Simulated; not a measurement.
YIn3 (space group Pm-3m, No. 221): a calculation's input that goes back to an entry of the Crystallography Open Database (an earlier step may have relaxed or displaced it).

```yaml
crystal:
  lattice:
    - [4.61392, 0.00000, 0.00000]
    - [0.00000, 4.61392, 0.00000]
    - [0.00000, 0.00000, 4.61392]
  atoms:
    - { symbol: Y, position: [0.00000, 0.00000, 0.00000] }
    - { symbol: In, position: [0.00000, 0.50000, 0.50000] }
    - { symbol: In, position: [0.50000, 0.00000, 0.50000] }
    - { symbol: In, position: [0.50000, 0.50000, 0.00000] }
```

Bonds are taken as In–In below 3.7 Å; Y is left out of the net, as the electropositive filling of the structure. The graph is simplified in the usual way: terminal and isolated atoms are pruned, two-connected atoms become edges.

What net does this leave?

The result is a uninodal 8-connected, three-periodic net: In is an 8-connected node. It is the reo net, known from the oxygen array of ReO3. It is a single net, without interpenetration.

| node | links | point symbol | coordination sequence |
| --- | --- | --- | --- |
| In | 8 | 3^8.4^8.5^8.6^4 | 8 30 68 126 180 |

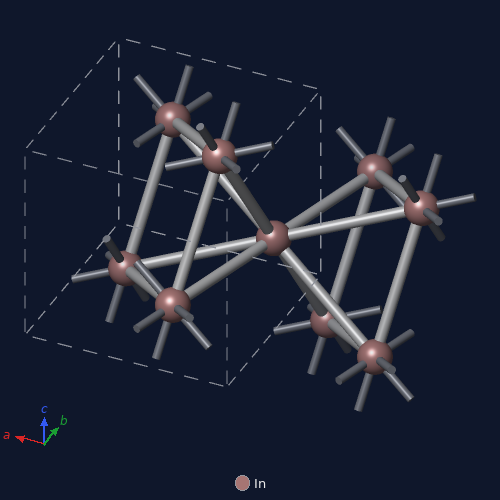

Nodes are coloured by element. Edges to nodes outside the piece are drawn as stubs.

Timing: a run of the r2SCAN single point behind this (4 atoms in its input) took 69 s of wall time on one thread of AMD EPYC 7R43 (Zen 3), with a peak memory of 0.83 GiB. Launch command: `dft run input.yaml --threads 1 --pin off --max-ram 2560MiB --backend cpu --events-out ev --progress --plain --runs-dir out`. The host was shared with other jobs. The program was a development build.
